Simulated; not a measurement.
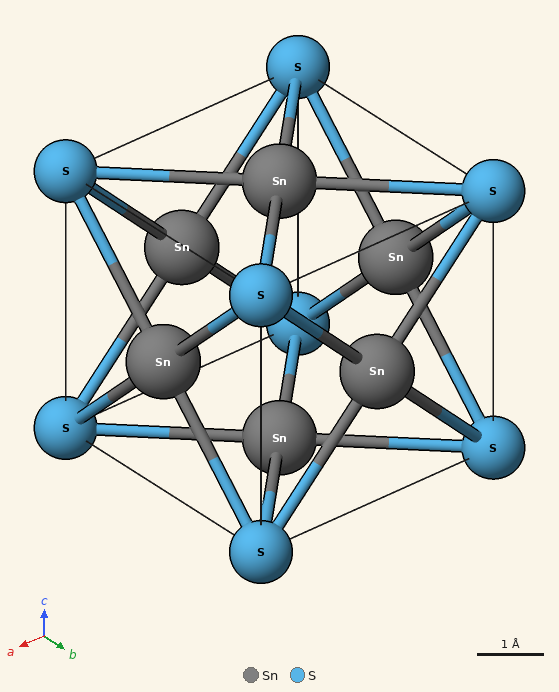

The starting point is a symmetric starting cell of Sn$_{3}$S (made from another compound by putting S in place of Se). A ball-and-stick model of the cell of the calculation, seen from a free direction.

Method: DFT PBEsol, scalar-relativistic, plane waves, PAW. Settings: plane-wave cutoff 420 eV; k-point mesh 10 × 10 × 10; occupations gaussian; smearing width 0.1 eV; no spin polarisation.

Now this is done to it. All lengths are scaled by −1.4 % (volume −4.0 %), the atoms keeping their fractional coordinates. No relaxation follows. The starting cell wasn't computed here and needn't be at equilibrium, so the pressure needn't be due to the change alone.

Input file:
```yaml
crystal:
  lattice:
    - [4.5986244512, 0.0, 0.0]
    - [0.0, 4.5986244512, 0.0]
    - [0.0, 0.0, 4.5986244512]
  atoms:
    - { symbol: Sn, position: [0.0, 0.5, 0.5] }
    - { symbol: Sn, position: [0.5, 0.0, 0.5] }
    - { symbol: Sn, position: [0.5, 0.5, 0.0] }
    - { symbol: S, position: [0.0, 0.0, 0.0] }
basis:
  ecutwfc: 420
kpoints:
  mp_grid: { grid: [10, 10, 10] }
hamiltonian:
  xc: pbesol
scf:
  occupations: { method: gaussian, width: 0.1 }
output:
  forces: true
  stress: true
  eigenvalues: true
```

Run as
```bash
dft run input.yaml --threads 1 --pin off --max-ram 1331MiB --backend cpu --events-out ev --progress --plain --runs-dir out
```

Predict the response.

The pressure is −0.4 GPa (not all of it need come from the change, since the unchanged cell can be under pressure at this level too). All forces vanish by symmetry. Some distances before and after: S–Sn 3.297 → 3.252 Å. The space group stays Pm-3m (No. 221).

The changed structure in the same view:

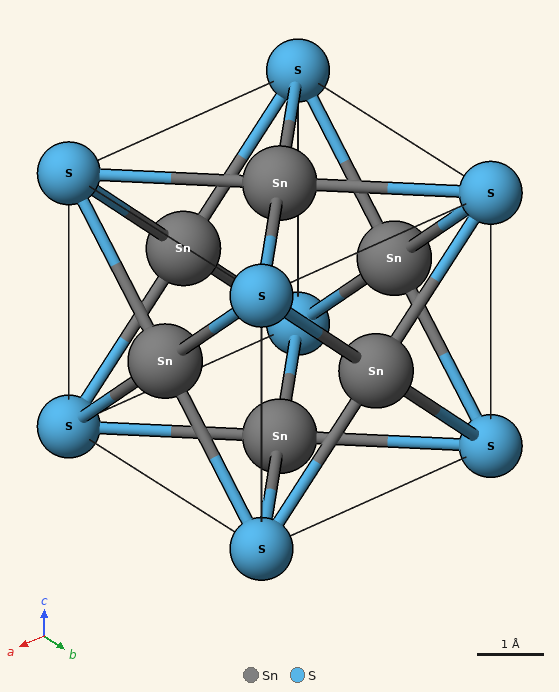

Cost: the PBEsol single point behind this (4 atoms in its input) took 25 s on one thread (processor not recorded). The program was a development build.
